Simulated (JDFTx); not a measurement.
# Energy of PbTe along an even scaling of the cell

System: PbTe (Fm-3m, 2 atoms in the cell).
Method: Kohn-Sham DFT of a periodic cell, PBEsol, PseudoDojo-SR-PBEsol-0.4.1-standard, no spin polarisation (JDFTx 1.7.0 (patched build)).

The 7 runs differ only in the geometry, by an even scaling of the cell at fixed fractional positions. The structure derives from an entry of the Crystallography Open Database.

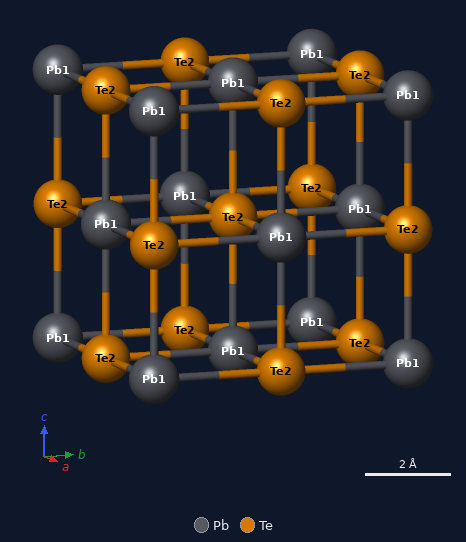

Figure 1. The structure of run 4 (ball-and-stick view of the cell 4 times as large as that of the calculation, set on its symmetry axes, seen slightly off an axis; atoms are numbered from 1 in the order of the input). An atom can appear more than once, as a periodic image.

## Input of run 4
```
lattice \
    0.0000000000     6.1057051087     6.1057051087 \
    6.1057051087     0.0000000000     6.1057051087 \
    6.1057051087     6.1057051087     0.0000000000
coords-type Lattice
ion Pb     0.0000000000     0.0000000000     0.0000000000 1
ion Te     0.5000000000     0.5000000000     0.5000000000 1

ion-species pseudo/Pb.upf
ion-species pseudo/Te.upf
elec-cutoff 40 320
elec-ex-corr gga-PBEsol
kpoint-folding 7 7 7
elec-smearing Fermi 0.0018374661
elec-n-bands 22
electronic-SCF nIterations 100 energyDiffThreshold 1e-09
electronic-minimize nIterations 30 energyDiffThreshold 1e-7
forces-output-coords Cartesian

dump-name run.$VAR
dump End Ecomponents EigStats BandEigs Kpoints Forces Stress
```

Command:
```bash
jdftx -c 1 -i TePb.in -o TePb.out
```

Lattice vectors (Å) and fractional positions of run 4:
```
   0.000000    3.231000    3.231000
   3.231000    0.000000    3.231000
   3.231000    3.231000    0.000000
Pb  0.000000  0.000000  0.000000
Te  0.500000  0.500000  0.500000
```

Run 2 differs from it as follows:
```diff
-    0.0000000000     6.1057051087     6.1057051087 \
-    6.1057051087     0.0000000000     6.1057051087 \
-    6.1057051087     6.1057051087     0.0000000000
+    0.0000000000     6.0231854646     6.0231854646 \
+    6.0231854646     0.0000000000     6.0231854646 \
+    6.0231854646     6.0231854646     0.0000000000
```

## Results, with one run withheld

```tsv
run	volume per atom (Å³)	free energy per atom, from the lowest run given (meV)	pressure (GPa)	gap on the mesh (eV)
1	31.706	13.65	2.69	0.87
2	32.380	?	?	?
3	33.055	0.32	0.53	0.93
4	33.730	0.00	−0.39	0.96
5	34.404	3.32	−1.20	0.99
6	35.079	9.90	−1.94	1.01
7	35.753	19.39	−2.59	1.03
```

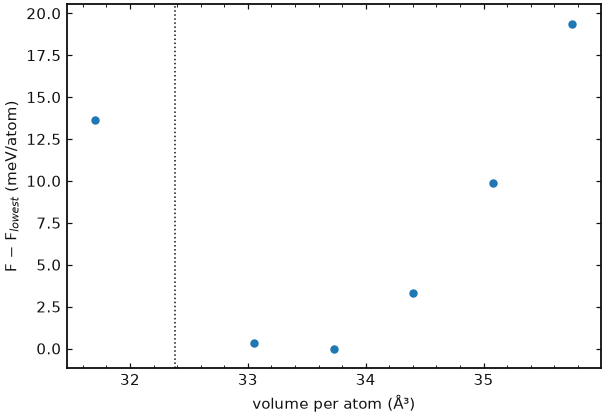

Figure 2. Free energy per atom of the runs given; the dotted line marks run 2.

What should run 2 give?

A cubic polynomial in V^(−2/3) (the Birch–Murnaghan form), fitted to the 6 runs given, misses them by under 0.01 meV per atom. With x = V^(−2/3) − 0.09545 Å⁻², it reads F = 0.54962 − 1997.8 x + 1.1279e+06 x² + 3.0254e+06 x³ (meV per atom). At run 2 it gives 4.72 meV per atom, and the run itself gives 4.71. The slope of the fit gives a pressure −dF/dV of 1.56 GPa there, and the run prints 1.55 GPa. The fit has its minimum at 33.446 Å³ per atom, where V d²F/dV² gives 44.9 GPa: the bulk modulus at this level, since symmetry fixes the shape and the positions. The gap on the mesh goes, without turning, from 0.87 eV in run 1 to 1.03 eV in run 7; run 2 has 0.90 eV. These are gaps of this functional on this mesh, which can miss the band edges; they aren't the measured gap.

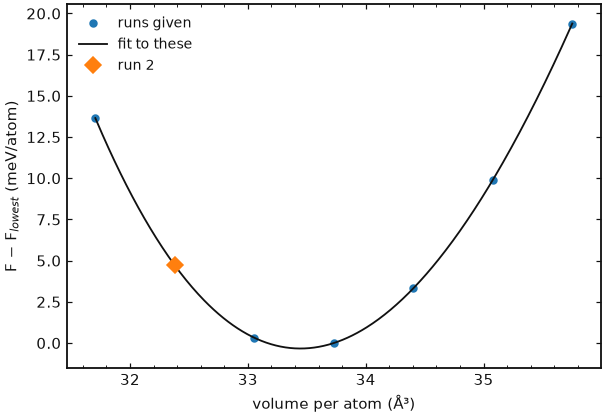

Figure 3. The fit and the withheld run.

## Some lines of the output (run 2)
```
[...]
unit cell volume = 437.027
     Etot =     -153.7392921785159956
        F =     -153.7392924110177717
	HOMO-LUMO gap: +0.033171
	Optical gap  : +0.033171 at state 3 ( [ +0.000000 +0.000000 +0.428571 ] spin 0 )
```

Notes: Spin–orbit coupling is left out, which matters for Pb.

Cost: 7 timed runs behind this (PBEsol equation of state; inputs of 2 atoms) needed 56 to 60 s of wall time each (median 59 s), on one thread of Intel Xeon 6975P-C (Granite Rapids). The hosts were shared with other jobs.
